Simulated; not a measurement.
System: Cu on a slab of content SiNi₂.

Structure:
```xyz
12
Lattice="3.8685 0.0000 0.0000 -1.9342 3.3502 0.0000 0.0000 0.0000 25.6047" Properties=species:S:1:pos:R:3 pbc="T T T"
Si    1.9343    1.1167    8.5000
Ni    0.0000    2.2335    8.5000
Ni    0.0000    0.0000    9.7293
Si    0.0000    2.2335   10.9586
Ni    1.9343    1.1167   10.9586
Ni    0.0000    0.0000   12.1878
Si    1.9343    1.1167   13.5044
Ni    0.0000    2.2335   13.3879
Ni    0.0000    0.0000   14.5896
Si    0.0000    2.2335   16.2948
Ni    1.9343    1.1167   15.8301
Ni    0.0000    0.0000   16.9595
```

Input of one of the runs behind the figure:
```
crystal:
  lattice:
    - [3.8684636528, 0.0, 0.0]
    - [-1.9342318264, 3.350187797, 0.0]
    - [0.0, 0.0, 27.6047242021]
  atoms:
    - { symbol: Si, position: [0.6666666667, 0.3333333333, 0.3079183091] }
    - { symbol: Ni, position: [0.3333333333, 0.6666666667, 0.3079183091] }
    - { symbol: Ni, position: [0.0, 0.0, 0.3524485969] }
    - { symbol: Si, position: [0.3333333333, 0.6666666667, 0.3969788848] }
    - { symbol: Ni, position: [0.6666666667, 0.3333333333, 0.3969788848] }
    - { symbol: Ni, position: [0.0, 0.0, 0.4415091726] }
    - { symbol: Si, position: [0.6666666667, 0.3333333333, 0.4892114515] }
    - { symbol: Ni, position: [0.3333333333, 0.6666666667, 0.4849905034] }
    - { symbol: Ni, position: [0.0, 0.0, 0.5285162105] }
    - { symbol: Si, position: [0.3333333333, 0.6666666667, 0.5902950948] }
    - { symbol: Ni, position: [0.6666666667, 0.3333333333, 0.5734606546] }
    - { symbol: Ni, position: [0.0, 0.0, 0.6143727622] }
    - { symbol: Cu, position: [0.0, 0.0, 0.7071105118] }
basis:
  ecutwfc: 420
kpoints:
  mp_grid: { grid: [9, 9, 1] }
hamiltonian:
  xc: pbesol
scf:
  occupations: { method: gaussian, width: 0.1 }
output:
  forces: true
  eigenvalues: true
  write_density: true
  write_potential: true
  elf: true
  volumetric_format: npy
relax:
  adjacent_minimum: "off"
  f_tol: 0.03
  max_steps: 70
  constraints: [{ sites: [0, 1, 2, 3, 4, 5] }]
efield:
  axis: 3
  dipole_correction: true
  ramp_width: 0.04
```

Run as:
```bash
dft run input.yaml --threads 4 --pin off --max-ram 10240MiB --backend cpu --events-out ev --progress --plain --runs-dir out
```

Calculation: adsorption at several starting sites on a slab cut from the named crystal, one adsorbate a surface cell, the lower planes held, the adsorption energy counts from the clean slab and the free, spin-polarised adsorbate, negative where bound, plane waves with PAW datasets, Γ-centred k mesh. Level: PBEsol, no spin polarisation.

```csv
setting,value
crystal formula,SiNi2
crystal space group number,194
Miller index h,0
Miller index k,0
Miller index l,1
top plane,Ni
bottom plane,SiNi
planes,8
surface cell,"(1, 1)"
slab thickness as cut,8.6 Å
vacuum,17 Å
surface area,12.96 Å²
wave cutoff,420 eV
k mesh,9×9×1
occupations,Gaussian
smearing width,0.1 eV
boundary,dipole corrected
adsorbate,Cu
```

Sites are named by a rule of distances and placed in fractions of the cell vectors a and b; the slab's top layers relax too; key: 1 = top site at (0.00, 0.00); 2 = bridge site at (0.17, 0.33).

Predict the adsorption energy of each starting site.

The adsorbate slid sideways from no. 2 (by 1.1 Å). Among these starts the lowest is no. 2, at −3.578 eV; no. 1 is 1.459 eV higher.

```
starting site  adsorption energy (eV)  height over highest slab atom (Å)  lateral move (Å)  dipole change (e Å)
        no. 1                  -2.119                              2.236              0.00                0.053
        no. 2                  -3.578                              1.075              1.09                0.019
```

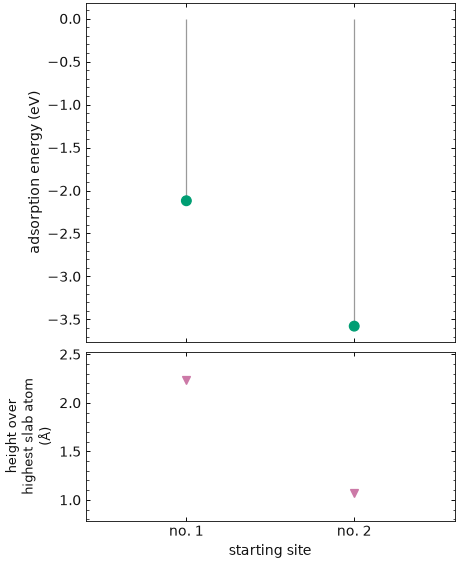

Limits of the calculation: no spin polarisation, a magnetic state may lie lower; xc potential rough in thin density.

Time and hardware: 3 timed runs behind this (PBEsol relaxation; inputs of 12 to 13 atoms) took 76 s to 6.3 min of wall time each, on 4 threads of Intel Xeon Platinum 8375C (Ice Lake) or Intel Xeon Platinum 8488C (Sapphire Rapids). The hosts were shared, and the program was a development build.
